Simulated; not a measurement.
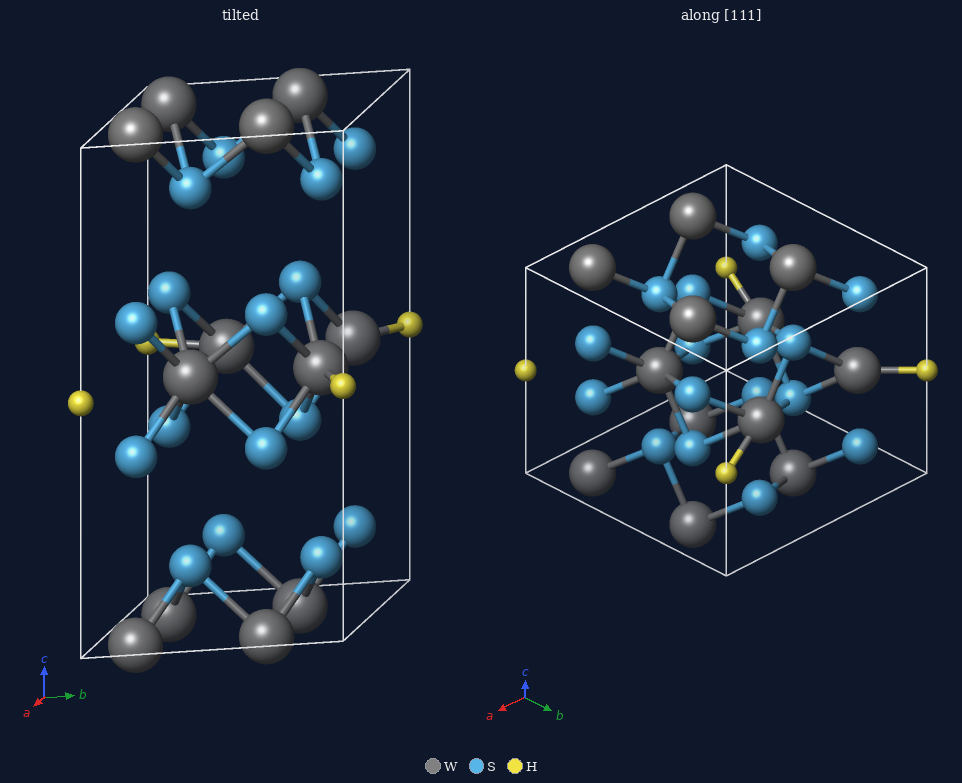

The crystal in a ball-and-stick representation, seen slightly off an axis and along [111]. The frame is the simulation cell; atoms at its boundary are shown with their periodic copies. Cell: a = 6.308 Å, b = 6.308 Å, c = 12.145 Å, α = 90.00°, β = 90.00°, γ = 120.00°.

What structure is drawn here?

Its composition is HW8S16. Within 0.01 Å the space group is P-6m2 (No. 187), primitive hexagonal. With Z = 1, the cell contains 1 H, 8 W, 16 S. The coordination shell of S holds three W in a trigonal pyramidal arrangement at about 2.4 to 2.5 Å. The coordination shell of H holds three W in a trigonal planar arrangement at about 1.9 Å. Some metal-metal contacts may not be counted. The contacts within bonding distance build HW4S8 and WS2 layers parallel to (001).

Origin of the cell: a structure listed in the Materials Project, repeated into a supercell with a point defect put in. The atoms were relaxed in a fixed cell with DFT PBE+D3(BJ), scalar-relativistic, plane waves, PAW.

Run time: the PBE+D3(BJ) relaxation behind this (25 atoms in its input) took 2.5 min of wall time on 4 threads of virtual AMD Turin (Zen 5), with a peak memory of 1.8 GiB. The host was shared, and the program was a development build.
